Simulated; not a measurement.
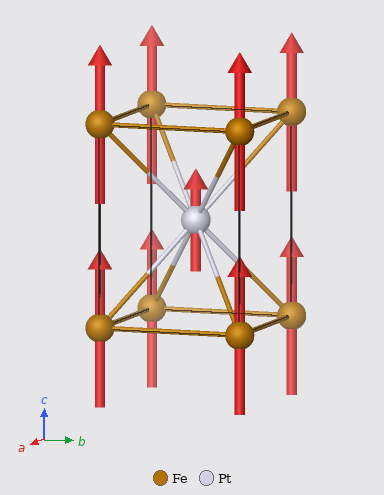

Shown here is a ball-and-stick view of the crystal, taken slightly off an axis. The frame is the simulation cell; atoms at its boundary are shown with their periodic copies. Arrows are the site magnetic moments above 0.25 μB; longer means larger, and red and blue are up and down (without spin-orbit coupling the axis itself is arbitrary).

This is the state reached for FePt. Setup: DFT PBE, scalar-relativistic, plane waves, PAW; a basis cut at 420 eV, k-grid 16×16×12, Gaussian smearing of 0.1 eV, collinear spins.

### Name the magnetic order and give the moments.

Ferromagnetic (within this cell). Site moments: 1 Fe +3.0 μB and 1 Pt +0.4 μB. The net spin moment of the whole cell is 3.3 μB.

Its origin is a structure listed in the Materials Project. It was relaxed with the program, DFT PBE, scalar-relativistic, plane waves, PAW under a constraint or pressure on the cell, so some stress remains.

Run time: the run behind this (2 atoms in its input) needed 3.4 min of wall time on one thread (processor not recorded). The command was `dft run input.yaml --threads 1 --pin off --max-ram 1331MiB --backend cpu --events-out ev --progress --plain --runs-dir out`. The program was a development build.
